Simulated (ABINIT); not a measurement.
# G0W0 calculation of SnSe2 (part 4 of 4)

SnSe2 (P-3m1, 3 atoms in the cell); Kohn-Sham DFT of a periodic cell, LDA, PseudoDojo NC SR LDA v0.4 stringent, G0W0, no spin polarisation (ABINIT 10.8.3); cutoff 1306.15 eV, 3×3×2 k-mesh, fixed occupations. The structure derives from an entry of the Crystallography Open Database.

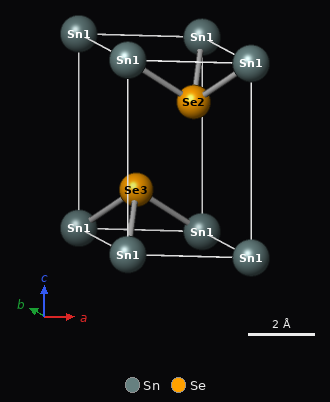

**Figure 1.** The structure (ball-and-stick view of the cell of the calculation, seen slightly off an axis; atoms are numbered from 1 in the order of the input). An atom can appear more than once, as a periodic image.

## The program's output, continued
```
 === KS Band Gaps ===
  >>>> For spin  1
   Minimum direct gap =   0.8507 [eV], located at k-point      :   0.0000  0.0000  0.0000
   Fundamental gap    =   0.8507 [eV], Top of valence bands at :   0.0000  0.0000  0.0000
                                       Bottom of conduction at :   0.0000  0.0000  0.0000
 SIGMA fundamental parameters:
 CONTOUR DEFORMATION
 number of plane-waves for SigmaX                 8305
 number of plane-waves for SigmaC and W            391
 number of plane-waves for wavefunctions          8305
 number of bands                                   349
 number of independent spin polarizations            1
 number of spinorial components                      1
 number of k-points in IBZ                           6
 number of q-points in IBZ                           6
 number of symmetry operations                      12
 number of k-points in BZ                           18
 number of q-points in BZ                           18
 number of frequencies for dSigma/dE                 9
 frequency step for dSigma/dE [eV]                0.25
 number of omega for Sigma on real axis              0
 max omega for Sigma on real axis  [eV]           0.00
 zcut for avoiding poles [eV]                     0.10

 EPSILON^-1 parameters (SCR file):
 dimension of the eps^-1 matrix on file            391
 dimension of the eps^-1 matrix used               391
 number of plane-waves for wavefunctions          3887
 number of bands                                   349
 number of q-points in IBZ                           6
 number of frequencies                              32
 number of real frequencies                         24
 number of imag frequencies                          8

 matrix elements of self-energy operator (all in [eV])

 Perturbative Calculation

--- !SelfEnergy_ee
iteration_state: {dtset: 4, }
kpoint     : [   0.000,    0.000,    0.000, ]
spin       : 1
KS_gap     :    0.851
QP_gap     :    1.448
Delta_QP_KS:    0.598
data: !SigmaeeData |
     Band     E0 <VxcDFT>   SigX SigC(E0)      Z dSigC/dE  Sig(E)    E-E0       E
       35   5.333 -15.090 -16.698   1.489   0.731  -0.367 -15.177  -0.087   5.246
       35   0.000   0.000   0.000   0.000   0.000   0.000   0.000   0.000   0.000
       36   6.184 -14.419 -10.122  -3.631   0.767  -0.304 -13.908   0.511   6.694
       36   0.000   0.000   0.000  -0.000   0.000   0.000  -0.000  -0.000  -0.000
...

== END DATASET(S) ==============================================================
================================================================================

 -outvars: echo values of variables after computation  --------
            acell      1.0000000000E+00  1.0000000000E+00  1.0000000000E+00 Bohr
           etotal1    -9.0447017793E+02
           etotal3     0.0000000000E+00
           etotal4     0.0000000000E+00
            fcart1    -0.0000000000E+00 -1.3815311015E-27 -0.0000000000E+00
                      -0.0000000000E+00  0.0000000000E+00 -7.5213727762E-03
                      -0.0000000000E+00  1.3815311015E-27  7.5213727762E-03
            fcart3     0.0000000000E+00  0.0000000000E+00  0.0000000000E+00
                       0.0000000000E+00  0.0000000000E+00  0.0000000000E+00
                       0.0000000000E+00  0.0000000000E+00  0.0000000000E+00
            fcart4     0.0000000000E+00  0.0000000000E+00  0.0000000000E+00
                       0.0000000000E+00  0.0000000000E+00  0.0000000000E+00
                       0.0000000000E+00  0.0000000000E+00  0.0000000000E+00
            rprim      7.2017462609E+00  0.0000000000E+00  0.0000000000E+00
                      -3.6008731305E+00  6.2368952135E+00  0.0000000000E+00
                       0.0000000000E+00  0.0000000000E+00  1.1595359501E+01
           strten1    -5.4625065849E-05 -5.4625065529E-05  4.0956056678E-05
                       0.0000000000E+00  0.0000000000E+00  1.6362626625E-13
           strten3     0.0000000000E+00  0.0000000000E+00  0.0000000000E+00
                       0.0000000000E+00  0.0000000000E+00  0.0000000000E+00
           strten4     0.0000000000E+00  0.0000000000E+00  0.0000000000E+00
                       0.0000000000E+00  0.0000000000E+00  0.0000000000E+00
           xangst      0.0000000000E+00  0.0000000000E+00  0.0000000000E+00
                       1.9054999987E+00  1.1001409372E+00  4.6081359969E+00
                      -1.7639500433E-11  2.2002818744E+00  1.5278639990E+00
             xred      0.0000000000E+00  0.0000000000E+00  0.0000000000E+00
                       6.6666666667E-01  3.3333333333E-01  7.5100000000E-01
                       3.3333333333E-01  6.6666666667E-01  2.4900000000E-01
 Calculation completed.
```

This output came from the following input.

## Input
```
# Datasets
ndtset 4

# Pseudopotentials
pp_dirpath "./"
pseudos "Sn.upf, Se.upf"

# Structure
acell 3*1.0
rprim
     7.2017462609     0.0000000000     0.0000000000
    -3.6008731305     6.2368952135     0.0000000000
     0.0000000000     0.0000000000    11.5953595007
ntypat 2
znucl 50 34
natom 3
typat 1 2 2
xred
            0.0            0.0            0.0
            2/3            1/3   0.7510000000
            1/3            2/3   0.2490000000

# Plane-wave basis
ecut 1306.146540 eV

# k points
kptopt 1
ngkpt 3 3 2
nshiftk 1
shiftk 0.0 0.0 0.0
istwfk *1

# Exchange and correlation
ixc 7

# Bands and occupations
occopt 1

# SCF cycle
nstep 80
diemac 6.0

# Output
iomode 3
prteig 0
prtebands 0

# Dataset 1: ground state
nband1 35
tolvrs1 1.0e-12
prtden1 1
prtwf1 0

# Dataset 2: empty bands at fixed density
iscf2 -2
getden2 1
nband2 383
nbdbuf2 34
tolwfr2 1.0e-12
nstep2 120
prtden2 0

# Dataset 3: screening
optdriver3 3
getwfk3 2
nband3 349
ecuteps3 6.5
ecutwfn3 29.0
inclvkb3 2
gwcalctyp3 2
nfreqim3 8
nfreqre3 24
freqremax3 30.0 eV

# Dataset 4: self-energy
optdriver4 4
getwfk4 2
nband4 349
ecuteps4 6.5
ecutsigx4 48.0
ecutwfn4 48.0
symsigma4 1
getscr4 3
gwcalctyp4 2
gw_qprange4 0
```

Launch command:
```bash
mpirun --bind-to none -np 4 abinit run.abi > log 2>&1
```

## Key numbers

```tsv
quantity	value
outcome	converged
space group (tolerance 0.01 Å)	P-3m1 (164)
electrons treated	70
quasiparticle gap	1.45 eV
gap on the k-point mesh	0.85 eV
hardware	4 threads of Intel Xeon (Granite Rapids), 32 GiB of memory available, shared host
wall time	33 min (CPU time 2.2 h)
peak memory	3.8 GiB
```

## Notes

Further notes kept with the run: Slow version without MPI-IO support. Processors send data to master; Min real frequency set to default [Ha] = #. Points of doubt noted for this run: k mesh coarse for many body. So coarse a mesh can miss the band edges, so the true gap of this method can be much smaller, or zero. The k-point mesh is coarse for a cell of this size, so the results may not be converged.
